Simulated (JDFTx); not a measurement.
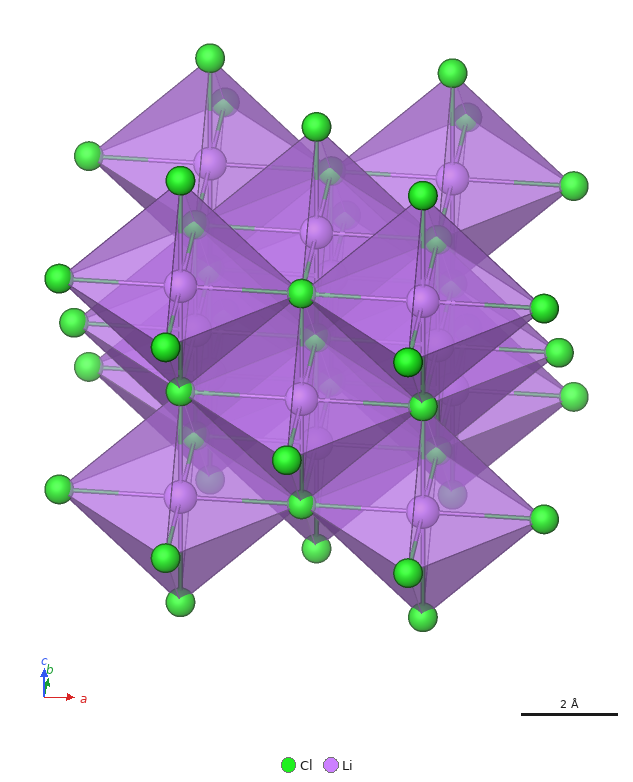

**Figure 1.** The structure (polyhedral view of the cell 4 times as large as that of the calculation, set on its symmetry axes, seen at an oblique angle; polyhedra are completed across the faces of the cell). An atom can appear more than once, as a periodic image.

## Run report: LiCl, band-structure run

System: LiCl (Fm-3m, 2 atoms in the cell).
Method: Kohn-Sham DFT of a periodic cell, PBEsol, PseudoDojo-SR-PBEsol-0.4.1-standard, no spin polarisation (JDFTx 1.7.0 (patched build)).

The structure derives from an entry of the Crystallography Open Database.

### The input
```
lattice \
    0.0000000000     2.5647700000     2.5647700000 \
    2.5647700000     0.0000000000     2.5647700000 \
    2.5647700000     2.5647700000     0.0000000000
latt-scale 1.889726124626 1.889726124626 1.889726124626
coords-type Lattice
ion Cl     0.5000000000     0.5000000000     0.5000000000 1
ion Li     0.0000000000     0.0000000000     0.0000000000 1

ion-species pseudo/Cl.upf
ion-species pseudo/Li.upf
elec-cutoff 37 296
elec-ex-corr gga-PBEsol
elec-smearing Fermi 0.0018374661
elec-n-bands 10
electronic-minimize nIterations 30 energyDiffThreshold 1e-06
davidson-band-ratio 1.3
forces-output-coords Cartesian
include path.kpoints
symmetries none
fix-electron-density run.$VAR

dump-name bands.$VAR
dump End Ecomponents EigStats BandEigs Kpoints Forces
```

### File path.kpoints
```
kpoint +0.0000000000 +0.0000000000 +0.0000000000 0.020000000000
kpoint +0.0714285714 +0.0000000000 +0.0714285714 0.020000000000
kpoint +0.1428571429 +0.0000000000 +0.1428571429 0.020000000000
kpoint +0.2142857143 +0.0000000000 +0.2142857143 0.020000000000
kpoint +0.2857142857 +0.0000000000 +0.2857142857 0.020000000000
kpoint +0.3571428571 +0.0000000000 +0.3571428571 0.020000000000
kpoint +0.4285714286 +0.0000000000 +0.4285714286 0.020000000000
kpoint +0.5000000000 +0.0000000000 +0.5000000000 0.020000000000
kpoint +0.5000000000 +0.0833333333 +0.5833333333 0.020000000000
kpoint +0.5000000000 +0.1666666667 +0.6666666667 0.020000000000
kpoint +0.5000000000 +0.2500000000 +0.7500000000 0.020000000000
kpoint +0.4375000000 +0.3125000000 +0.7500000000 0.020000000000
kpoint +0.3750000000 +0.3750000000 +0.7500000000 0.020000000000
kpoint +0.3281250000 +0.3281250000 +0.6562500000 0.020000000000
kpoint +0.2812500000 +0.2812500000 +0.5625000000 0.020000000000
kpoint +0.2343750000 +0.2343750000 +0.4687500000 0.020000000000
kpoint +0.1875000000 +0.1875000000 +0.3750000000 0.020000000000
kpoint +0.1406250000 +0.1406250000 +0.2812500000 0.020000000000
kpoint +0.0937500000 +0.0937500000 +0.1875000000 0.020000000000
kpoint +0.0468750000 +0.0468750000 +0.0937500000 0.020000000000
kpoint +0.0000000000 +0.0000000000 +0.0000000000 0.020000000000
kpoint +0.0833333333 +0.0833333333 +0.0833333333 0.020000000000
kpoint +0.1666666667 +0.1666666667 +0.1666666667 0.020000000000
kpoint +0.2500000000 +0.2500000000 +0.2500000000 0.020000000000
kpoint +0.3333333333 +0.3333333333 +0.3333333333 0.020000000000
kpoint +0.4166666667 +0.4166666667 +0.4166666667 0.020000000000
kpoint +0.5000000000 +0.5000000000 +0.5000000000 0.020000000000
kpoint +0.5250000000 +0.4500000000 +0.5250000000 0.020000000000
kpoint +0.5500000000 +0.4000000000 +0.5500000000 0.020000000000
kpoint +0.5750000000 +0.3500000000 +0.5750000000 0.020000000000
kpoint +0.6000000000 +0.3000000000 +0.6000000000 0.020000000000
kpoint +0.6250000000 +0.2500000000 +0.6250000000 0.020000000000
kpoint +0.5625000000 +0.2500000000 +0.6875000000 0.020000000000
kpoint +0.5000000000 +0.2500000000 +0.7500000000 0.020000000000
kpoint +0.5000000000 +0.2916666667 +0.7083333333 0.020000000000
kpoint +0.5000000000 +0.3333333333 +0.6666666667 0.020000000000
kpoint +0.5000000000 +0.3750000000 +0.6250000000 0.020000000000
kpoint +0.5000000000 +0.4166666667 +0.5833333333 0.020000000000
kpoint +0.5000000000 +0.4583333333 +0.5416666667 0.020000000000
kpoint +0.5000000000 +0.5000000000 +0.5000000000 0.020000000000
kpoint +0.4791666667 +0.4791666667 +0.5416666667 0.020000000000
kpoint +0.4583333333 +0.4583333333 +0.5833333333 0.020000000000
kpoint +0.4375000000 +0.4375000000 +0.6250000000 0.020000000000
kpoint +0.4166666667 +0.4166666667 +0.6666666667 0.020000000000
kpoint +0.3958333333 +0.3958333333 +0.7083333333 0.020000000000
kpoint +0.3750000000 +0.3750000000 +0.7500000000 0.020000000000
kpoint +0.6250000000 +0.2500000000 +0.6250000000 0.020000000000
kpoint +0.5833333333 +0.1666666667 +0.5833333333 0.020000000000
kpoint +0.5416666667 +0.0833333333 +0.5416666667 0.020000000000
kpoint +0.5000000000 +0.0000000000 +0.5000000000 0.020000000000
```

Launched with:
```bash
jdftx -c 1 -i bands.in -o bands.out
```

### The program's output
```
*************** JDFTx 1.7.0 (patched build) ***************

Input parsed successfully to the following command list (including defaults):
[... the input with its defaults ...]

---------- Initializing the Grid ----------
R =
[            0      4.84671      4.84671  ]
[      4.84671            0      4.84671  ]
[      4.84671      4.84671            0  ]
unit cell volume = 227.705
G =
[   -0.64819    0.64819    0.64819  ]
[    0.64819   -0.64819    0.64819  ]
[    0.64819    0.64819   -0.64819  ]
Minimum fftbox size, Smin = [  56  56  56  ]
Chosen fftbox size, S = [  56  56  56  ]

---------- Initializing tighter grid for wavefunction operations ----------
R =
[            0      4.84671      4.84671  ]
[      4.84671            0      4.84671  ]
[      4.84671      4.84671            0  ]
unit cell volume = 227.705
G =
[   -0.64819    0.64819    0.64819  ]
[    0.64819   -0.64819    0.64819  ]
[    0.64819    0.64819   -0.64819  ]
Minimum fftbox size, Smin = [  40  40  40  ]
Chosen fftbox size, S = [  40  40  40  ]

---------- Exchange Correlation functional ----------
Initalized PBEsol GGA exchange.
Initalized PBEsol GGA correlation.

---------- Setting up pseudopotentials ----------
Width of ionic core gaussian charges (only for fluid interactions / plotting) set to 0

Reading pseudopotential file 'pseudo/Cl.upf':
  'Cl' pseudopotential, 'PBESOL' functional
  Generated using ONCVPSP code by D. R. Hamann
  7 valence electrons, 2 orbitals, 6 projectors, 1001 radial grid points, with lMax = 2
    3S    l: 0   occupation:  2.0   eigenvalue: -0.757712
    3P    l: 1   occupation:  5.0   eigenvalue: -0.314633
  Core radius for overlap checks: 1.71 bohrs.

Reading pseudopotential file 'pseudo/Li.upf':
  'Li' pseudopotential, 'PBESOL' functional
  Generated using ONCVPSP code by D. R. Hamann
  3 valence electrons, 2 orbitals, 4 projectors, 1001 radial grid points, with lMax = 1
    1S    l: 0   occupation:  2.0   eigenvalue: -1.887917
    2S    l: 0   occupation:  1.0   eigenvalue: -0.103704
  Core radius for overlap checks: 1.34 bohrs.

Initialized 2 species with 2 total atoms.

Folded 50 k-points by 1x1x1 to 50 k-points.

---------- Setting up k-points, bands, fillings ----------
No reducable k-points.
Computing the number of bands and number of electrons
Calculating initial fillings.
nElectrons:  10.000000   nBands: 10   nStates: 50

----- Setting up reduced wavefunction bases (one per k-point) -----
average nbasis = 2447.280 , ideal nbasis = 2447.758

---------- Setting up ewald sum ----------
Optimum gaussian width for ewald sums = 2.201293 bohr.
Real space sum over 1331 unit cells with max indices [  5  5  5  ]
Reciprocal space sum over 2197 terms with max indices [  6  6  6  ]

---------- Allocating electronic variables ----------
Reading n from file 'run.n' ... done
Initializing wave functions:  linear combination of atomic orbitals
Note: number of bands (10) exceeds available atomic orbitals (6)

----------- Band structure minimization -------------
Minimization will be done independently for each quantum number.

---- Minimization of quantum number:     0  [ +0.0000000 +0.0000000 +0.0000000 ]  0.040000000 ----
BandDavidson: Iter:   0  Eband: +0.078540761824389
BandDavidson: Iter:   1  Eband: +0.032661307191831  dEband: -4.587945e-02
BandDavidson: Iter:   2  Eband: +0.025290637576636  dEband: -7.370670e-03
BandDavidson: Iter:   3  Eband: +0.023565527281675  dEband: -1.725110e-03
[... 826 lines of inner loops ...]
BandDavidson: Iter:   7  Eband: +0.017074206526223  dEband: -2.561937e-06
BandDavidson: Iter:   8  Eband: +0.017073382155845  dEband: -8.243704e-07
BandDavidson: Converged (dEband<1.000000e-06)
	FillingsUpdate:  mu: +0.232456558  nElectrons: 10.000000

Dumping 'bands.eigStats' ...
	eMin: -1.514343 at state 0 ( [ +0.000000 +0.000000 +0.000000 ] spin 0 )
	HOMO: +0.059478 at state 19 ( [ +0.046875 +0.046875 +0.093750 ] spin 0 )
	mu  : +0.232457
	LUMO: +0.284593 at state 0 ( [ +0.000000 +0.000000 +0.000000 ] spin 0 )
	eMax: +0.673954 at state 26 ( [ +0.500000 +0.500000 +0.500000 ] spin 0 )
	HOMO-LUMO gap: +0.225115
	Optical gap  : +0.225198 at state 20 ( [ +0.000000 +0.000000 +0.000000 ] spin 0 )
Done!
```

### Results in brief

| quantity | value |
| --- | --- |
| outcome | converged |
| space group (tolerance 0.01 Å) | Fm-3m (225) |
| electrons treated | 10 |
| gap on the band path | 6.13 eV |
| hardware | 1 thread of Intel Xeon (Granite Rapids), 32 GiB of memory available, shared host |
| wall time | 10 s |
| peak memory | 0.11 GiB |
